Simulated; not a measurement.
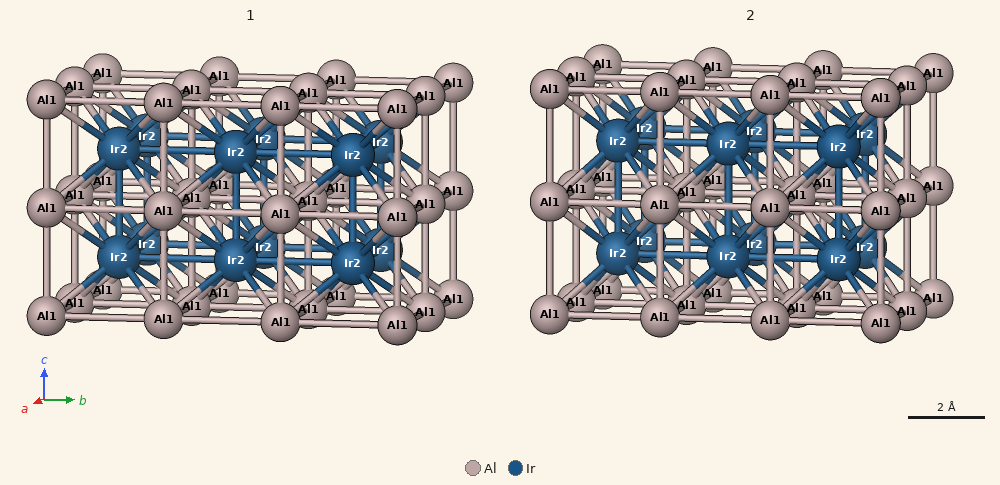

Two geometries of crystalline AlIr (set up in Pm-3m): one is the relaxed structure, the other was perturbed away from it. A ball-and-stick model of the cell of the calculation, repeated 2 × 3 × 2 with one cell outlined, seen slightly off an axis.

Theory: DFT PBE, scalar-relativistic, plane waves, PAW. (plane-wave cutoff 420 eV; k-point mesh 14 × 14 × 14; occupations gaussian; smearing width 0.1 eV; no spin polarisation)

Which one is perturbed?

Answer. Structure 1 is the perturbed one. Biaxial strain in the a–b plane, +6.0 %, is applied. The c axis and the atoms are relaxed. The volume changes by +7.8 %, with a = b 3.016 → 3.197 Å (+6.0 %), c 3.016 → 2.894 Å (−4.0 %). No atom moves by more than 0.005 Å relative to the cell. Near-neighbour distances before and after: Al–Al 3.016 → 2.894 to 3.197 Å, Ir–Ir 3.016 → 2.894 to 3.197 Å, Al–Ir 2.612 → 2.684 Å. The space group (tolerance 0.01 Å) goes from Pm-3m (No. 221) to P4/mmm (No. 123). Energy change: +107 meV per atom. The pressure goes from 0.0 to −12.8 GPa. The principal stresses (compression positive) are 0.0 GPa along c and −19.2 GPa across it. Both are metals.

Wall time of the runs with 2 atoms in the input, where recorded: PBE single point, 2.6 s; PBE cell relaxation, 54 s. They ran on one thread (processor not recorded). The times give a sense of scale, and aren't a controlled comparison. The program was a development build.
